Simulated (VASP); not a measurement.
```yaml
crystal:
  lattice:
    - [5.55640, 0.00000, 0.00000]
    - [0.00000, 3.33360, 0.00000]
    - [0.00000, 0.00000, 6.50500]
  atoms:
    - { symbol: Hf, position: [0.74868, 0.75000, 0.60787] }
    - { symbol: Hf, position: [0.25132, 0.25000, 0.39213] }
    - { symbol: Hf, position: [0.24868, 0.75000, 0.89213] }
    - { symbol: Hf, position: [0.75132, 0.25000, 0.10787] }
    - { symbol: O, position: [0.63950, 0.25000, 0.42340] }
    - { symbol: O, position: [0.36050, 0.75000, 0.57660] }
    - { symbol: O, position: [0.13950, 0.25000, 0.07660] }
    - { symbol: O, position: [0.86050, 0.75000, 0.92340] }
    - { symbol: O, position: [0.52079, 0.25000, 0.84145] }
    - { symbol: O, position: [0.47921, 0.75000, 0.15855] }
    - { symbol: O, position: [0.02079, 0.25000, 0.65855] }
    - { symbol: O, position: [0.97921, 0.75000, 0.34145] }
```

Space group Pnma; a cell that goes back to a database of computed crystals (as listed there, or changed since), not necessarily the ambient phase; computed pressure about −16 GPa in this cell.

All numbers below come from VASP, Kohn-Sham DFT of a periodic cell, LDA, VASP PAW LDA potentials, recommended.

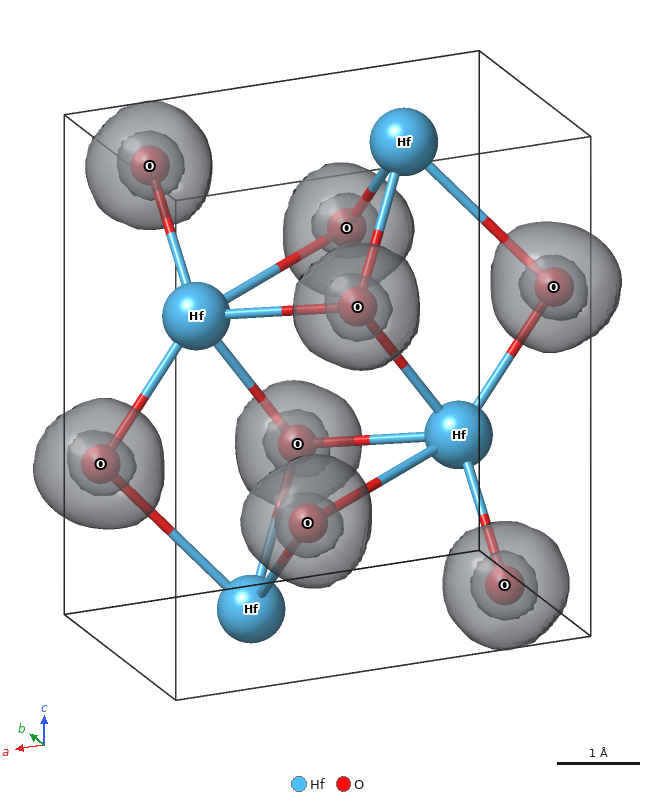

HfO2. Isosurface of the electron localisation function at 0.75 (grey), seen at an oblique angle. Core shells and regions of very low density are left out. Sticks mark near contacts.

> Describe the localisation domains.

At this value the surface marks out eight regions wrapped around O (the valence shell of each), counted in one cell of 12 atoms. Regions shared between cells count once. Along the contacts the grid gives the following. Hf–O (2.14 Å): the ELF peaks at about 0.85 in the valence shell of O, 0.6 Å from its nucleus, and drops to about 0.25 between the two atoms: no localised pair shows between them. Hf–O (2.27 Å): the ELF peaks at about 0.85 in the valence shell of O, 0.6 Å from its nucleus, and drops to about 0.20 between the two atoms (no shared electron pair shows on this line).

Cost: the VASP run behind this (12 atoms in its input) took 1.7 min of wall time on one MPI rank of AMD EPYC 9R45 (Zen 5). Command: `mpirun -np 1 vasp_std > vasp.out`. The host was shared, so the time is rough.
